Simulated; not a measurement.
# Run report: ZnCdSe$_{2}$, geometry relaxation (part 2 of 2)

Continued. System: ZnCdSe$_{2}$ (4 atoms in the cell). Method: DFT r2SCAN, scalar-relativistic, plane waves, PAW, no spin polarisation; cutoff 500 eV, 9×9×4 k-mesh, Gaussian smearing of 0.02 eV. The structure derives from a Materials Project entry.

Geometry of the input (Å; fractional positions):
```
4.2250  0.0000  0.0000
-2.1125  3.6589  0.0000
0.0000  0.0000  6.9253
Zn 0.0000  0.0000  0.0001
Cd 0.6667  0.3333  0.4971
Se 0.6667  0.3333  0.1085
Se 0.0000  0.0000  0.6422
```

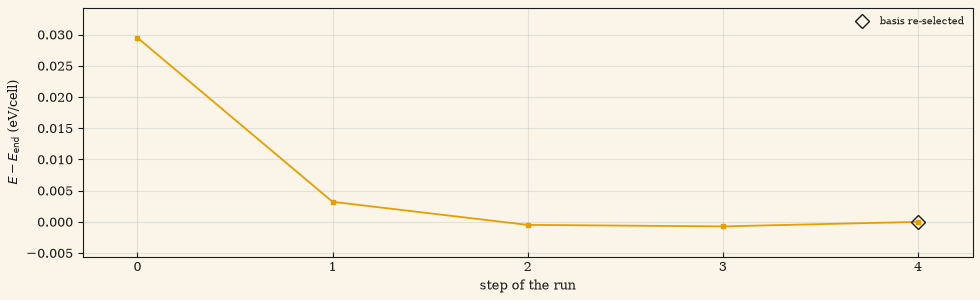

Figure 1. Progress of the relaxation, step by step (the first geometry is step 0 here and step 1 in the log).

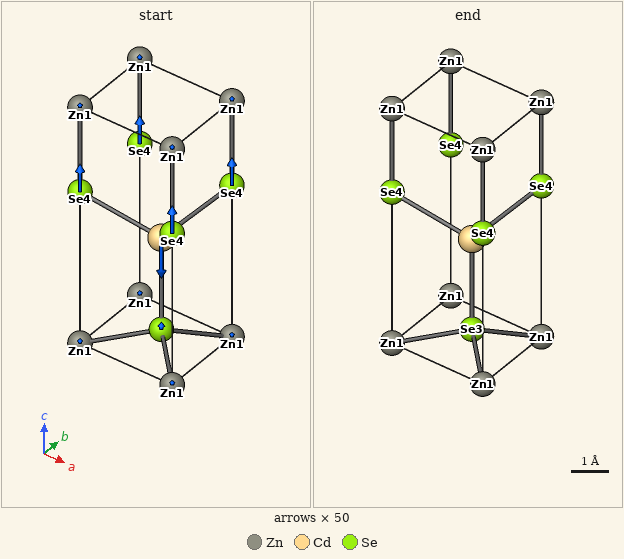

Figure 2. Before (left) and after (right) the relaxation, at one scale (ball-and-stick view of the cell of the calculation, seen at an oblique angle). The blue arrows give the displacements (without the part carried along by the change of the cell), magnified 50 times. The energy falls by 30.2 meV per cell of the calculation in 3 geometry steps. Largest force component: 0.069 eV/Å at the start, 0.0026 eV/Å at the end. Pressure: −2.02 GPa at the start and −0.02 GPa at the end. The largest move relative to the cell is that of Cd2, 0.024 Å. By element the largest moves are Cd 0.024 Å, Se 0.017 Å, Zn 0.003 Å. The volume changes by −3.9 %, with a = b 4.225 → 4.154 Å (−1.7 %), c 6.925 → 6.884 Å (−0.6 %). Among the contacts that change: Cd2–Se3 2.691 → 2.646 Å, Zn1–Se3 2.552 → 2.512 Å, Zn1–Se4 2.479 → 2.450 Å, Cd2–Se4 2.638 → 2.614 Å. The space group stays P3m1 (No. 156). A last SCF at the same geometry on a re-selected plane-wave basis shifts the energy by +0.7 meV per cell of the calculation. (Atoms are counted from 1 in the order of the input.)

```
basis re-selected at this cell: Δ(F+E_penalty+E_count) = +7.213e-4 eV, ΔP = -0.007 GPa vs the last step (what re-selecting the basis moved, of the pressure what is left beyond the Pulay correction that the steps carried, after the strain that the cell walked since its last selection, with what the two solves' SCF thresholds leave and, on support functions, any second-order correction that the steps lacked; it is no measure of the basis error at this ecutwfc). This SCF's stress stands 1.84e-2 GPa from its target on what of the cell is left free (relax.cell.stress_tol is 5.00e-2 GPa) and its largest allowed force component is 2.58e-3 eV/Å (relax.f_tol is 5.00e-3 eV/Å): within both
SCF converged after 7 iterations
Free energy (F): -22553.215491 eV
Harris-Foulkes:  -22553.215491 eV  (|F-HF|=0.00e0)
Internal energy: -22553.215491 eV  (E = F + TS)
E sigma→0 (E₀):  -22553.215491 eV
Fermi energy:    7.437856 eV
--- Per-component energies (eV) ---
  E_band       = -1334.955701
  E_kinetic    = 873.563167
  E_local      = -10872.397906  (includes V_loc(G=0)·N_el)
  E_nonlocal   = -537.248291
  E_hartree    = 5120.435527
  E_xc         = -488.550831
  E_vxc        = -510.489919  (∫ρ·V_xc dr)
  E_paw        = -9807.450943  (= ΣΔE_a)
  E_vpaw       = -559.812761  (= ΣTr[D̂ρ^β])
  E_aug_tail   = -0.000477  (compensation charges beyond the density's cutoff)
  E_vtau       = 30.559322  (kinetic-family band-sum trace: ∫τ·v_τ [+ j·A + Jᵃ·Aᵃ] dr)
  E_ewald      = -6837.288807
  E_core_change = -4.276930  (= ΣΔE_core)
  E_smearing   = -0.000000  (= −TS)
  E_closure    = 0.000000  (closes the sum)
  Σ components = -22553.215491   (vs F -22553.215491, Δ=0.00e0)
--- Forces (eV/Å), atoms counted from 1 ---
  atom   1  Zn     0.00000000    -0.00000000    -0.00141782
  atom   2  Cd    -0.00000000     0.00000000    -0.00257761
  atom   3  Se    -0.00000000     0.00000000     0.00154853
  atom   4  Se     0.00000000    -0.00000000     0.00244890
  max |Σ_I F_I| component: 1.99e-6 eV/Å
--- Stress (GPa, compression-positive) ---
       -0.018375       0.000000      -0.000000
        0.000000      -0.018375       0.000000
       -0.000000       0.000000      -0.018399
  P = ⅓ Tr σ = -0.0184 GPa (-0.184 kbar)
--- Band table (eV; the first three rows and the last of 43) ---
  k-point 0: bands = ["-97.6598", "-57.8221", "-57.8221", "-57.8152", "-40.8655", "-40.8655", "-40.8601", "-40.8575", "-40.8575", "-40.5700", "-40.5608", "-40.5608", "-40.5417", "-40.5417", "-6.5641", "-5.9340", "-1.4046", "-1.4046", "-1.1959", "-1.0675", "-1.0675", "0.1464", "0.1464", "0.3862", "0.4285", "0.4285", "1.8966", "5.8385", "5.8385", "6.5663", "6.8197", "6.8197", "8.0557", "9.6089", "12.9789", "12.9789", "13.1723", "14.5464", "14.5464"]
  k-point 1: bands = ["-97.6598", "-57.8221", "-57.8221", "-57.8152", "-40.8655", "-40.8655", "-40.8601", "-40.8575", "-40.8575", "-40.5700", "-40.5608", "-40.5608", "-40.5417", "-40.5417", "-6.4999", "-6.0078", "-1.4048", "-1.4048", "-1.2572", "-1.0682", "-1.0682", "0.1465", "0.1465", "0.2627", "0.4283", "0.4283", "2.5037", "5.4207", "5.9256", "5.9256", "6.7119", "6.7119", "8.9562", "9.8081", "12.7280", "13.0551", "13.0551", "14.2473", "14.2473"]
  k-point 2: bands = ["-97.6598", "-57.8221", "-57.8221", "-57.8152", "-40.8655", "-40.8655", "-40.8601", "-40.8575", "-40.8575", "-40.5700", "-40.5608", "-40.5608", "-40.5417", "-40.5417", "-6.4064", "-6.1109", "-1.4050", "-1.4050", "-1.3150", "-1.0690", "-1.0690", "0.1466", "0.1466", "0.1828", "0.4282", "0.4282", "3.7375", "3.9347", "6.0453", "6.0453", "6.5717", "6.5717", "9.3854", "10.2066", "12.4656", "13.1814", "13.1814", "13.9323", "13.9323"]
  k-point 42: bands = ["-97.6598", "-57.8224", "-57.8223", "-57.8151", "-40.8654", "-40.8654", "-40.8600", "-40.8576", "-40.8575", "-40.5700", "-40.5609", "-40.5608", "-40.5417", "-40.5416", "-5.8431", "-5.8144", "-1.3136", "-1.1455", "-1.1253", "-1.0782", "-0.7653", "0.2521", "0.3575", "0.3605", "0.4158", "0.6078", "2.0508", "2.6223", "3.7962", "4.3279", "5.3928", "5.5535", "10.8005", "10.9832", "12.5803", "13.2191", "13.3898", "14.4512", "15.8211"]
--- Relaxed structure (4 steps of the walk, 4 accepted, 1 SCFs on fresh bases) ---
  F+E_penalty+E_count = -22553.21549148 eV   max|allowed force component| = 2.578e-3 eV/Å   (the final SCF, on the basis selected at the relaxed cell)
  cell:  # Å, volume = 102.8566 Å³
    - [4.153662401278754, -2.8380472551476785e-11, -1.7863419094535733e-18]
    - [-2.076831200614799, 3.597177158265864, 3.572683818822596e-18]
    - [-2.9280725561985216e-18, 5.071570435503912e-18, 6.883972628863988]
  atoms:
    - { symbol: Zn, position: [-9.25185860747427e-18, -1.853019277416293e-17, 0.0005624578533216074] }
    - { symbol: Cd, position: [0.6666666666666665, 0.33333333333333337, 0.493599216182746] }
    - { symbol: Se, position: [0.6666666666666665, 0.33333333333333337, 0.1092120677843056] }
    - { symbol: Se, position: [-9.251858607472358e-18, -1.865113776462558e-17, 0.6446262581796268] }
```

## Trajectory as extended XYZ (Å, eV, eV/Å), 5 frames, from step=1 to step=5
```
4
Lattice="4.2250 0.0000 0.0000 -2.1125 3.6589 0.0000 0.0000 0.0000 6.9253" Properties=species:S:1:pos:R:3:forces:R:3 step=1 energy=-22553.18598 pressure_GPa=-2.02
Zn    0.0000    0.0000    0.0009    0.0000   0.0000  -0.0001
Cd    2.1125    1.2196    3.4428    0.0000   0.0000  -0.0694
Se    2.1125    1.2196    0.7517    0.0000   0.0000   0.0318
Se    0.0000    0.0000    4.4474    0.0000   0.0000   0.0377
4
Lattice="4.1513 0.0000 0.0000 -2.0757 3.5952 0.0000 0.0000 0.0000 6.8480" Properties=species:S:1:pos:R:3:forces:R:3 step=2 energy=-22553.21228 pressure_GPa=0.43
Zn    0.0000    0.0000    0.0062    0.0000   0.0000  -0.0296
Cd    2.0757    1.1984    3.3813    0.0000   0.0000   0.0450
Se    2.0757    1.1984    0.7622    0.0000   0.0000  -0.1871
Se    0.0000    0.0000    4.3967    0.0000   0.0000   0.1720
4
Lattice="4.1536 0.0000 0.0000 -2.0768 3.5971 0.0000 0.0000 0.0000 6.8801" Properties=species:S:1:pos:R:3:forces:R:3 step=3 energy=-22553.21597 pressure_GPa=0.01
Zn    0.0000    0.0000    0.0053    0.0000   0.0000   0.0026
Cd    2.0768    1.1990    3.3958    0.0000   0.0000  -0.0081
Se    2.0768    1.1990    0.7458    0.0000   0.0000   0.0533
Se    0.0000    0.0000    4.4394    0.0000   0.0000  -0.0476
4
Lattice="4.1537 0.0000 0.0000 -2.0768 3.5972 0.0000 0.0000 0.0000 6.8840" Properties=species:S:1:pos:R:3:forces:R:3 step=4 energy=-22553.21621 pressure_GPa=-0.01
Zn    0.0000    0.0000    0.0039    0.0000   0.0000  -0.0014
Cd    2.0768    1.1991    3.3979    0.0000   0.0000  -0.0026
Se    2.0768    1.1991    0.7518    0.0000   0.0000   0.0014
Se    0.0000    0.0000    4.4376    0.0000   0.0000   0.0026
4
Lattice="4.1537 0.0000 0.0000 -2.0768 3.5972 0.0000 0.0000 0.0000 6.8840" Properties=species:S:1:pos:R:3:forces:R:3 step=5 energy=-22553.21549 pressure_GPa=-0.02
Zn    0.0000    0.0000    0.0039    0.0000   0.0000  -0.0014
Cd    2.0768    1.1991    3.3979    0.0000   0.0000  -0.0026
Se    2.0768    1.1991    0.7518    0.0000   0.0000   0.0015
Se    0.0000    0.0000    4.4376    0.0000   0.0000   0.0024
```

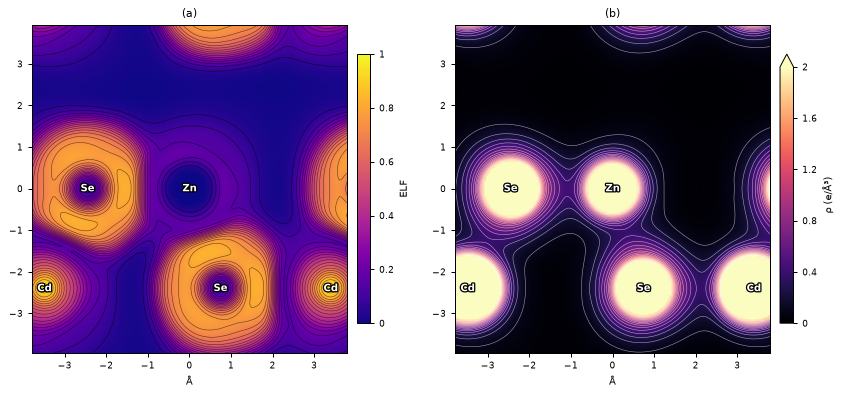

Figure 3. (a) ELF; (b) valence charge density (pseudo) on the (110) plane of the conventional cell. The section cuts through Zn, Cd and Se sites. Zn–Se (2.45 Å): ρ is about 0.46 e/Å³ halfway; the ELF is about 0.60 at the midpoint. Cd–Se (2.61 Å): the density is about 0.4 e/Å³ at the midpoint; the ELF is about 0.40 at the midpoint. Zn–Se (2.51 Å): the density is about 0.42 e/Å³ at the midpoint, with its minimum of 0.38 e/Å³ about 1.1 Å from Zn; the ELF is about 0.60 at the midpoint. Away from the nuclei the density in this plane falls to 0.008 e/Å³ at its lowest. The strong features right at Cd lie inside the PAW spheres (semicore, d or f shells) and say nothing about bonding. The plotted fields are those of the smooth pseudo-waves, so they aren't physical inside the PAW spheres.

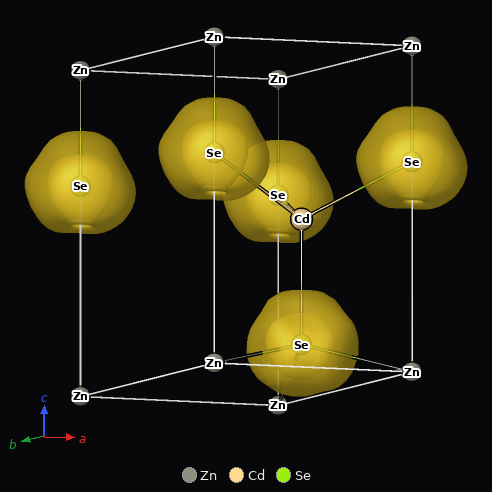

Figure 4. Isosurface of the ELF at 0.75 (yellow), seen at an oblique angle. Core shells and regions of very low density are left out. Sticks mark near contacts. The outline is the cell set on symmetry axes. Along the contacts the grid gives the following. Zn–Se (2.45 Å): the ELF is about 0.60 at the midpoint. Cd–Se (2.61 Å): the ELF is about 0.40 at the midpoint.

## Results in brief

```csv
quantity,value
outcome,converged
space group (tolerance 0.01 Å),P3m1 (156)
electrons treated,64
free energy,−22553.2155 eV
Fermi energy,7.438 eV
gap on the k-point mesh,1.24 eV
pressure,−0.02 GPa
final volume,102.86 Å³
largest force (length of the vector) at the end,0.003 eV/Å
final cell,"a = 4.154 Å, b = 4.154 Å, c = 6.884 Å, α = 90.00°, β = 90.00°, γ = 120.00°"
hardware,"1 thread of Intel Xeon @ 2.90GHz (Ice Lake), 192 GiB of memory available, shared host"
wall time,2.8 min
peak memory,0.74 GiB
```
